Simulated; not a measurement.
## YGa2: 7 runs along one coordinate

System: YGa2 (P6/mmm, 3 atoms in the cell).
Method: DFT PBEsol, scalar-relativistic, plane waves, PAW, no spin polarisation.

The 7 runs differ only in the geometry, by a strain of the cell at fixed fractional positions. Against run 4, the strain is εzz = η. The structure derives from an entry of the Crystallography Open Database.

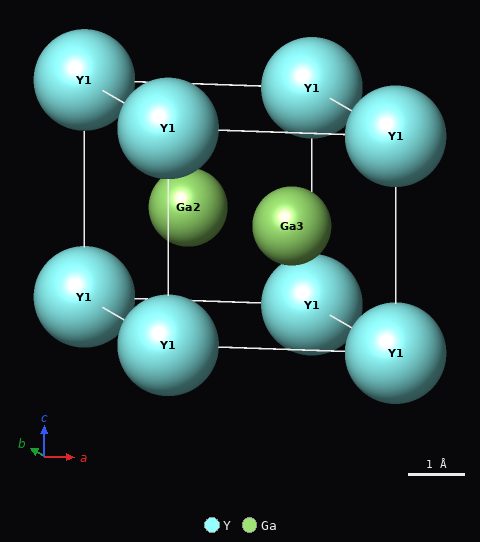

Figure 1. The structure of run 4 (spheres-only view of the cell of the calculation, seen slightly off an axis; atoms are numbered from 1 in the order of the input).

## Input of run 4
```yaml
crystal:
  lattice:
    - [4.1656253095, 0.0, 0.0]
    - [-2.0828126547, 3.6075373407, 0.0]
    - [0.0, 0.0, 4.0315877647]
  atoms:
    - { symbol: "Y", position: [0.0, 0.0, 0.0] }
    - { symbol: Ga, position: [0.3333333333, 0.6666666667, 0.5] }
    - { symbol: Ga, position: [0.6666666667, 0.3333333333, 0.5] }
basis:
  ecutwfc: 420
kpoints:
  mp_grid: { grid: [12, 12, 10] }
hamiltonian:
  xc: pbesol
scf:
  occupations: { method: gaussian, width: 0.1 }
output:
  forces: true
  stress: true
  eigenvalues: true
```

Lattice vectors (Å) and fractional positions of run 4:
```
   4.165625    0.000000    0.000000
  -2.082813    3.607537    0.000000
   0.000000    0.000000    4.031588
Y   0.000000  0.000000  0.000000
Ga  0.333333  0.666667  0.500000
Ga  0.666667  0.333333  0.500000
```

Run 5 differs from it as follows:
```diff
-    - [0.0, 0.0, 4.0315877647]
+    - [0.0, 0.0, 4.0920615812]
```

## Results, with one run withheld

```csv
run,strain parameter η (%),"free energy per atom, from the lowest run given (meV)",pressure (GPa)
1,−4.5000,10.66,3.12
2,−3.0000,5.05,2.00
3,−1.5000,1.30,0.95
4,0.0000,0.00,−0.03
5,1.5000,?,?
6,3.0000,5.68,−1.78
7,4.5000,13.09,−2.56
```

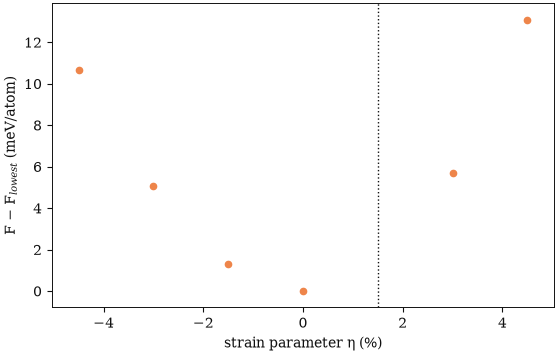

Figure 2. Free energy per atom of the runs given; the dotted line marks run 5.

Estimate the energy of run 5 from the others.

A cubic polynomial in the coordinate, fitted to the 6 runs given, misses them by at most 0.07 meV per atom. With x = η + 0.2500, it reads F = 0.075713 − 0.30883 x + 0.57522 x² + 0.014214 x³ (meV per atom). At run 5 it gives 1.37 meV per atom, and the run itself gives 1.36. The fit has its minimum at η = 0.0158 %.

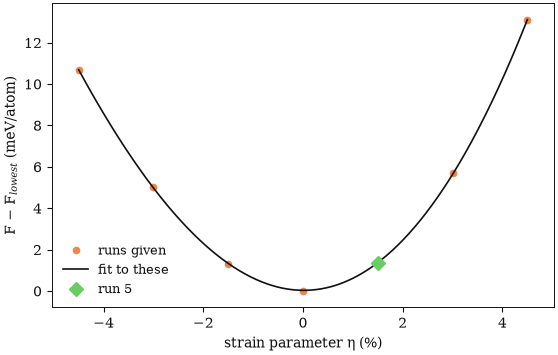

Figure 3. The fit and the withheld run.

## Output, shortened to warnings, some set-up lines, iterations and results (run 5)
```
Basis set: ecut = 420 eV, 1183 PW (Γ), exchange–correlation on 60×60×60 points (8 copies of the dense FFT grid, shifted against one another)
Symmetry: 24 space group operations
k-points: 114 of 1440
Initial density: superposition of atomic densities (neutral atoms: chi_scale 0, normalization atom), corrected by the library's trained network
[...]
SCF iter   1: F=—  HF=-11283.637808 eV  |F-HF|=—  |Δ(HF+E_count)|=         —  Δρ=3.97e-3  dr2=1.13e-2  ethr=1.77e-3  ⟨swp⟩=5.8  Hψ=11278  notcnv=0
SCF iter   2: F=—  HF=-11283.634675 eV  |F-HF|=—  |Δ(HF+E_count)|=   3.13e-3  Δρ=1.98e-3  dr2=3.89e-3  ethr=3.06e-5  ⟨swp⟩=2.4  Hψ=5285  notcnv=0
SCF iter   3: F=—  HF=-11283.633751 eV  |F-HF|=—  |Δ(HF+E_count)|=   9.25e-4  Δρ=6.83e-4  dr2=2.05e-4  ethr=1.05e-5  ⟨swp⟩=2.5  Hψ=3834  notcnv=0
SCF iter   4: F=—  HF=-11283.633563 eV  |F-HF|=—  |Δ(HF+E_count)|=   1.88e-4  Δρ=2.31e-4  dr2=2.36e-5  ethr=5.55e-7  ⟨swp⟩=2.0  Hψ=4238  notcnv=0
SCF iter   5: F=—  HF=-11283.633559 eV  |F-HF|=—  |Δ(HF+E_count)|=   4.79e-6  Δρ=5.72e-5  dr2=1.40e-6  ethr=6.37e-8  ⟨swp⟩=2.0  Hψ=4242  notcnv=0
SCF iter   6: F=—  HF=-11283.633559 eV  |F-HF|=—  |Δ(HF+E_count)|=   1.10e-7  Δρ=1.64e-5  dr2=1.26e-7  ethr=3.79e-9  ⟨swp⟩=2.5  Hψ=4586  notcnv=0
SCF iter   7: F=-11283.633559 eV  HF=-11283.633559 eV  |F-HF|=8.88e-10  |Δ(HF+E_count)|=   2.46e-8  Δρ=2.47e-6  dr2=3.14e-9  ethr=2.70e-10  ⟨swp⟩=5.2  Hψ=9237  notcnv=0
SCF 1 converged in 7 iterations: F = -11283.633559 eV  dr2 = 3.14e-9
SCF converged after 7 iterations
Free energy (F): -11283.633559 eV
Harris-Foulkes:  -11283.633559 eV  (|F-HF|=8.88e-10)
Internal energy: -11283.626735 eV  (E = F + TS)
E sigma→0 (E₀):  -11283.630147 eV
Entropy (-TS):   -0.006824 eV (-2.275 meV/atom)
Fermi energy:    10.792922 eV
--- Per-component energies (eV) ---
  E_band       = -142.588538
  E_kinetic    = 539.080233
  E_local      = -4401.791093  (includes V_loc(G=0)·N_el)
  E_nonlocal   = 898.098079
  E_hartree    = 2004.147124
  E_xc         = -311.752750
  E_vxc        = -318.259538  (∫ρ·V_xc dr)
  E_paw        = -6667.089164  (= ΣΔE_a)
  E_vpaw       = -868.009528  (= ΣTr[D̂ρ^β])
  E_aug_tail   = -0.000208  (compensation charges beyond the density's cutoff)
  E_ewald      = -3346.193684
  E_core_change = 1.874728  (= ΣΔE_core)
  E_smearing   = -0.006824  (= −TS)
  E_closure    = -0.000000  (closes the sum)
  Σ components = -11283.633559   (vs F -11283.633559, Δ=0.00e0)
--- Forces (eV/Å), atoms counted from 1 ---
  atom   1  Y      0.00000000     0.00000000     0.00000000
  atom   2  Ga     0.00000000    -0.00000000     0.00000000
  atom   3  Ga     0.00000000     0.00000000     0.00000000
  max |Σ_I F_I| component: 5.42e-31 eV/Å
--- Stress (GPa, compression-positive) ---
       -0.664655      -0.000000       0.000000
        0.000000      -0.664655       0.000000
        0.000000       0.000000      -1.471204
  P = ⅓ Tr σ = -0.9335 GPa (-9.335 kbar)
```

Timing: 7 timed runs behind this (PBEsol single point; inputs of 3 atoms) needed 9.9 to 11 s of wall time each (median 10 s), on one thread (processor not recorded). The program was a development build.
